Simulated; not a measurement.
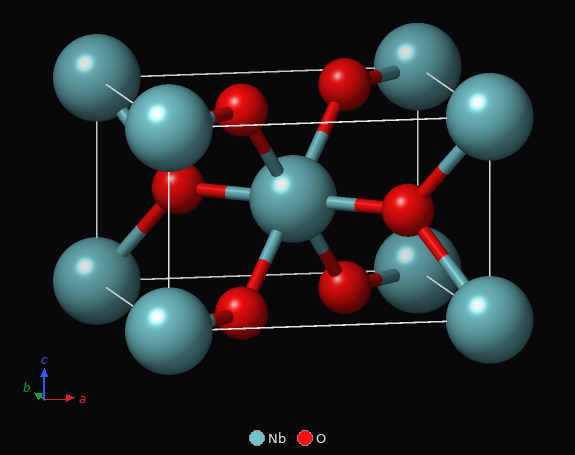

The image is a ball-and-stick drawing of a crystal, viewed slightly off an axis. The lines enclose the conventional unit cell; boundary atoms appear with their images.

> Which compound is drawn?

NbO₂. The cell holds 2 Nb, 4 O, counting shared atoms by their share.

> What are the crystal system and the lattice centring?

Primitive tetragonal.

> State the space group and its number.

P4_2/mnm (No. 136), with Nb on 2a and O on 4f.

> Which known structure type is this?

Rutile.

> What does the coordination shell of O look like?

Each O has three Nb.

Its origin is a structure based on an entry of the Crystallography Open Database. Earlier steps of the study may have refined or changed the cell and positions. It went into a calculation with the program.

At this level of theory the cell isn't at rest (stretched, at -4 GPa), so its distances can differ from those at equilibrium, the more so the softer the solid.

Time and hardware: the PBEsol single point behind this (6 atoms in its input) needed 0.58 s of wall time on 4 threads of Intel Xeon 6975P-C (Granite Rapids), with a peak memory of 0.4 GiB. The host was shared, so the time is rough. The program was a development build.
